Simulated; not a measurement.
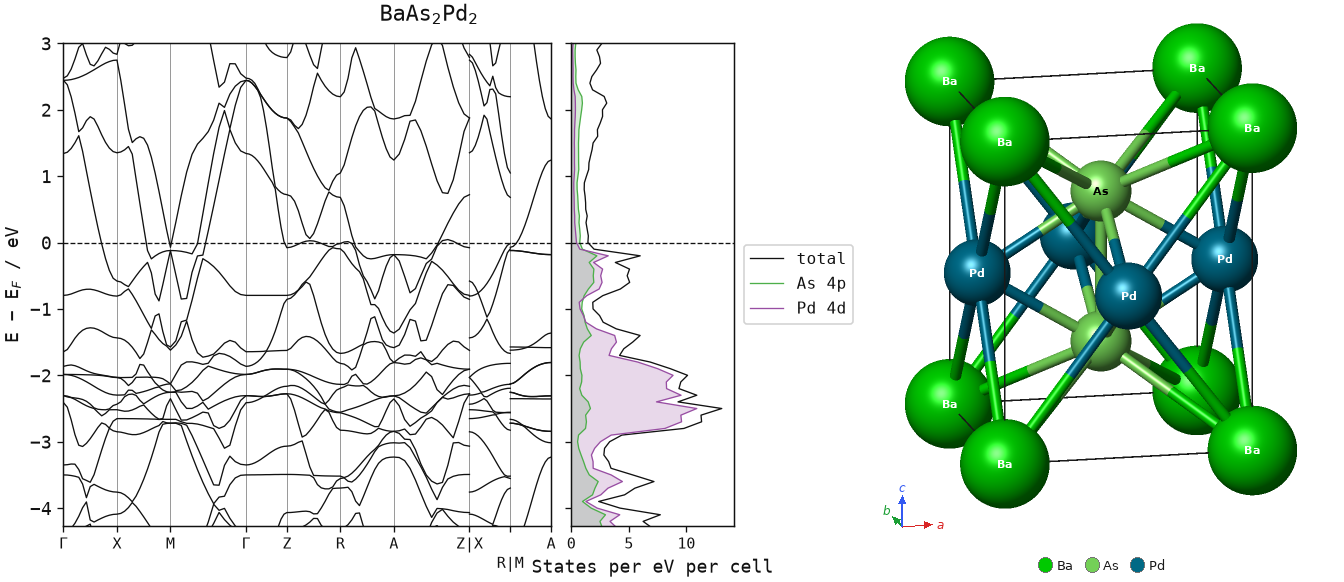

Describe the figure.

Band structure and density of states of BaAs2Pd2, space group P4/mmm (No. 123), 5 atoms in the cell, beside the structure. DFT PBE, scalar-relativistic, plane waves, PAW, no spin polarisation, 8×8×6 k mesh, Gaussian smearing of 0.1 eV. Energies are counted from the Fermi level. The partial curves are projected on Löwdin-orthogonalised atomic shells; they sum to less than the total at higher energies, where shells without a projector contribute.

A metal: bands cross the Fermi level along this path. At A the nearest levels lie 0.18 eV below and 1.24 eV above the Fermi level. The density of states at the Fermi level isn't well fixed here: it changes fast, and within 0.3 eV it runs from 1.3 to 6 per eV and cell. The tallest peak in the window is at −2.5 eV; by projected weight it is Pd 4d (85 %) and As 4p (10 %).

A run of the PBE single point behind this (5 atoms in its input) took 50 s on 2 threads of Arm Neoverse V1, with a peak memory of 0.72 GiB. The host was shared with other jobs. The program was a development build.
